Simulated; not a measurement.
The structure in question:

```xyz
4
Lattice="3.9893 0.0000 0.0000 0.0000 3.9893 0.0000 0.0000 0.0000 3.7569" Properties=species:S:1:pos:R:3 pbc="T T T"
Mn    0.0000    0.0000    0.0000
Pt    0.0000    1.9946    1.8784
Pt    1.9946    0.0000    1.8784
Pt    1.9946    1.9946    0.0000
```

**Characterise the structure given above.**

Formula: MnPt3. It is primitive tetragonal, space group P4/mmm (No. 123). In the cell are 1 Mn, 3 Pt, which makes 1 formula unit. Mn bonds to twelve Pt in a cuboctahedral arrangement at 2.74 to 2.82 Å. Each Pt has eight Pt and four Mn in a cuboctahedral arrangement (2.74 to 2.82 Å to Pt, 2.74 to 2.82 Å to Mn). The bonds build a three-dimensional framework.

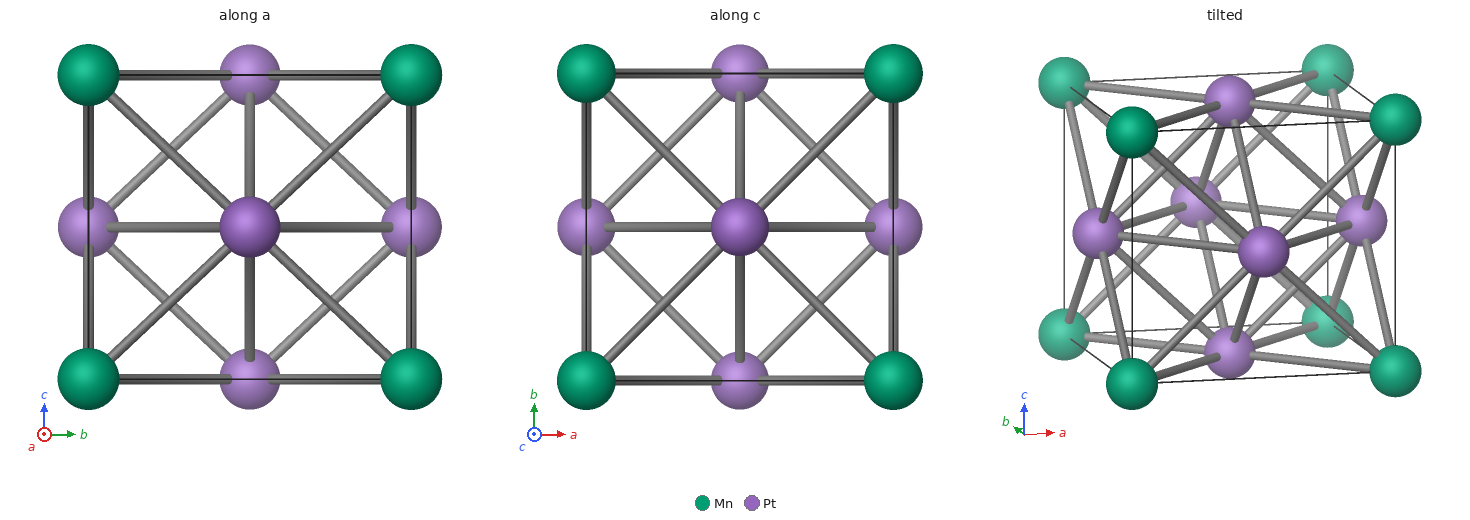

The structure above is drawn in ball-and-stick style and viewed along the a axis, along the c axis and slightly off an axis. The conventional unit cell is drawn as a box. Colours: manganese teal, platinum purple.

The structure comes from a structure as deposited in the Crystallography Open Database. The cell was then strained or its atoms displaced on purpose. The program was used for an electronic-structure calculation on it.

At this level of theory the run's own cell isn't at rest (stretched, at -6 GPa), so its distances can differ from those at equilibrium, the more so the softer the solid.

Cost: the PBEsol single point behind this (4 atoms in its input) took 48 s of wall time on 2 threads of Arm Neoverse V2, with a peak memory of 0.9 GiB. Launch command: `dft run input.yaml --threads 2 --pin off --max-ram 5120MiB --backend cpu --events-out ev --progress --plain --runs-dir out`. The host was shared with other jobs. The program was a development build.
